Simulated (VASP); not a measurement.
# BAs: 7 runs along one coordinate

System: BAs (F-43m, 2 atoms in the cell).
Method: Kohn-Sham DFT of a periodic cell, PBE, VASP PAW PBE potentials, recommended, no spin polarisation (VASP 6.6.1).

The 7 runs differ only in the geometry, by an even scaling of the cell at fixed fractional positions. The structure derives from an entry of the Crystallography Open Database.

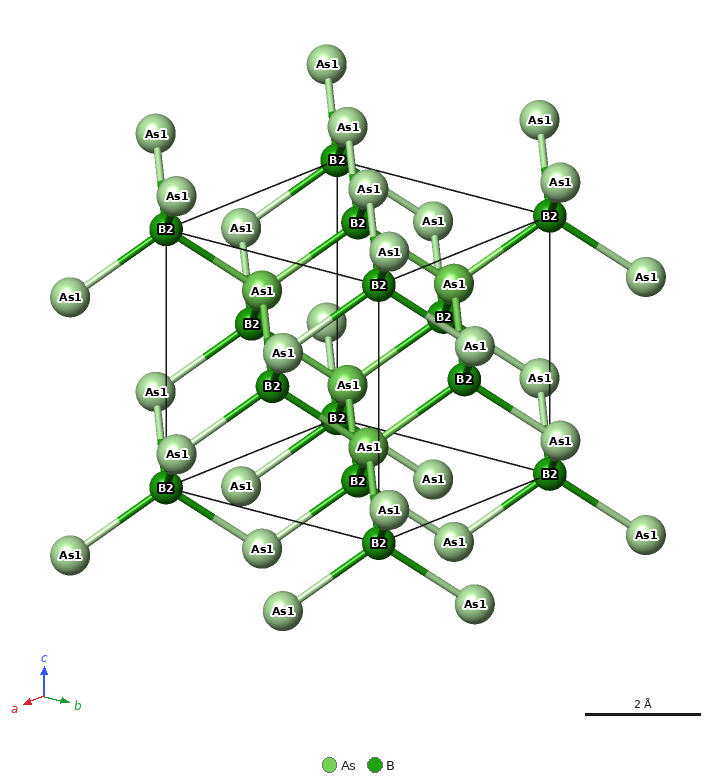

Figure 1. The structure of run 4 (ball-and-stick view of the cell 4 times as large as that of the calculation, set on its symmetry axes, seen at an oblique angle; neighbours outside the cell are drawn fainter; atoms are numbered from 1 in the order of the input).

## INCAR of run 4
```
SYSTEM = BAs
PREC = Accurate
ENCUT = 520
EDIFF = 1E-7
ISMEAR = -1
SIGMA = 0.05
LREAL = .FALSE.
LASPH = .TRUE.
NELM = 100
ALGO = Normal
ISIF = 2
LWAVE = .FALSE.
LCHARG = .FALSE.
GGA = PE
NBANDS = 11
```

## KPOINTS of run 4
```
regular mesh
0
G
  10 10 10
  0 0 0
```

## POSCAR of run 4
```
BAs
1.0
    0.0000000000      2.3885000000      2.3885000000
    2.3885000000      0.0000000000      2.3885000000
    2.3885000000      2.3885000000      0.0000000000
As B
1 1
Direct
    0.7500000000      0.7500000000      0.7500000000
    0.0000000000      0.0000000000      0.0000000000
```

Command:
```bash
cat potpaw_PBE.64/As/POTCAR potpaw_PBE.64/B/POTCAR > POTCAR
mpirun -np 1 vasp_std > vasp.out
```

Lattice vectors (Å) and fractional positions of run 4:
```
   0.000000    2.388500    2.388500
   2.388500    0.000000    2.388500
   2.388500    2.388500    0.000000
As  0.750000  0.750000  0.750000
B   0.000000  0.000000  0.000000
```

Run 3 has the same physical settings and fractional positions; its lattice vectors (Å) are:
```
   0.000000    2.372469    2.372469
   2.372469    0.000000    2.372469
   2.372469    2.372469    0.000000
```

## Results, with one run withheld

| run | volume per atom (Å³) | free energy per atom, from the lowest run given (meV) | pressure (GPa) | gap on the mesh (eV) |
| --- | --- | --- | --- | --- |
| 1 | 12.809 | 45.96 | 13.66 | 1.11 |
| 2 | 13.081 | 25.92 | 9.90 | 1.13 |
| 3 | 13.354 | ? | ? | ? |
| 4 | 13.626 | 3.49 | 3.43 | 1.18 |
| 5 | 13.899 | 0.00 | 0.65 | 1.20 |
| 6 | 14.171 | 1.01 | −1.86 | 1.22 |
| 7 | 14.444 | 6.09 | −4.13 | 1.23 |

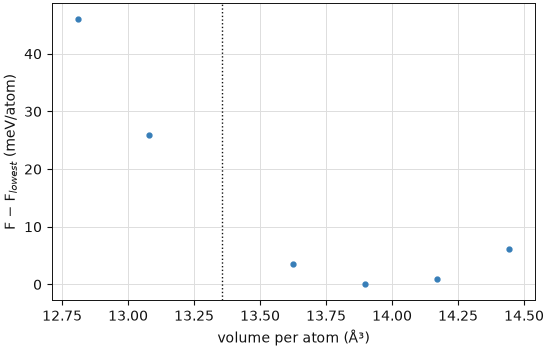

Figure 2. Free energy per atom of the runs given; the dotted line marks run 3.

What should run 3 give?

A cubic polynomial in V^(−2/3) (the Birch–Murnaghan form), fitted to the 6 runs given, misses them by under 0.01 meV per atom. With x = V^(−2/3) − 0.17507 Å⁻², it reads F = 2.958 + 2328.3 x + 4.3688e+05 x² + 2.5777e+05 x³ (meV per atom). At run 3 it gives 11.93 meV per atom, and the run itself gives 11.96. The slope of the fit gives a pressure −dF/dV of 6.53 GPa there, and the run prints 6.50 GPa. The fit has its minimum at 13.970 Å³ per atom, where V d²F/dV² gives 132 GPa: the bulk modulus at this level, since symmetry fixes the shape and the positions. The gap on the mesh goes, without turning, from 1.11 eV in run 1 to 1.23 eV in run 7; run 3 has 1.15 eV. These are gaps of this functional on this mesh, which can miss the band edges; they aren't the measured gap.

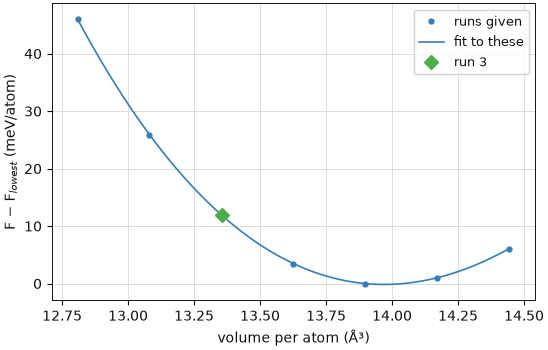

Figure 3. The fit and the withheld run.

## OSZICAR and lines of OUTCAR (run 3)
```
N       E                     dE             d eps       ncg     rms          rms(c)
DAV:   1     0.123312887447E+02    0.12331E+02   -0.38342E+03  1034   0.646E+02
DAV:   2    -0.113674458058E+02   -0.23699E+02   -0.21971E+02  1432   0.106E+02
DAV:   3    -0.120668365908E+02   -0.69939E+00   -0.69664E+00  1284   0.166E+01
DAV:   4    -0.120688836036E+02   -0.20470E-02   -0.20469E-02  1159   0.101E+00
DAV:   5    -0.120688862590E+02   -0.26554E-05   -0.26562E-05  1219   0.398E-02    0.508E+00
DAV:   6    -0.114606826931E+02    0.60820E+00   -0.16432E+00  1106   0.527E+00    0.247E+00
DAV:   7    -0.113960915374E+02    0.64591E-01   -0.21004E-01  1205   0.224E+00    0.100E+00
DAV:   8    -0.113890100422E+02    0.70815E-02   -0.20732E-02  1178   0.823E-01    0.100E-01
DAV:   9    -0.113893115572E+02   -0.30152E-03   -0.75336E-04  1175   0.161E-01    0.610E-02
DAV:  10    -0.113894654883E+02   -0.15393E-03   -0.18963E-04  1114   0.843E-02    0.124E-02
DAV:  11    -0.113894712690E+02   -0.57806E-05   -0.52721E-06  1272   0.155E-02    0.110E-02
DAV:  12    -0.113894712976E+02   -0.28590E-07   -0.26408E-06  1106   0.884E-03    0.389E-03
DAV:  13    -0.113894713543E+02   -0.56674E-07   -0.86134E-08  1025   0.190E-03
   1 F= -.11389471E+02 E0= -.11389471E+02  d E =-.106048E-06
[... from OUTCAR:]
  free energy    TOTEN  =       -11.38947135 eV
  energy without entropy =      -11.38947125  energy(sigma->0) =      -11.38947130
 E-fermi :   6.9110     XC(G=0): -10.6721     alpha+bet :-12.4149
  free  energy   TOTEN  =       -11.3894713543 eV
  energy  without entropy=      -11.3894712482  energy(sigma->0) =      -11.38947130
```

Wall time of the runs with 2 atoms in the input: PBE single point, 9 s; PBE equation of state (6 runs), 9.8 to 15 s each. They ran on one MPI rank of Intel Xeon 6975P-C (Granite Rapids). Each time covers all that its run computed. The hosts were shared, so the times are rough.
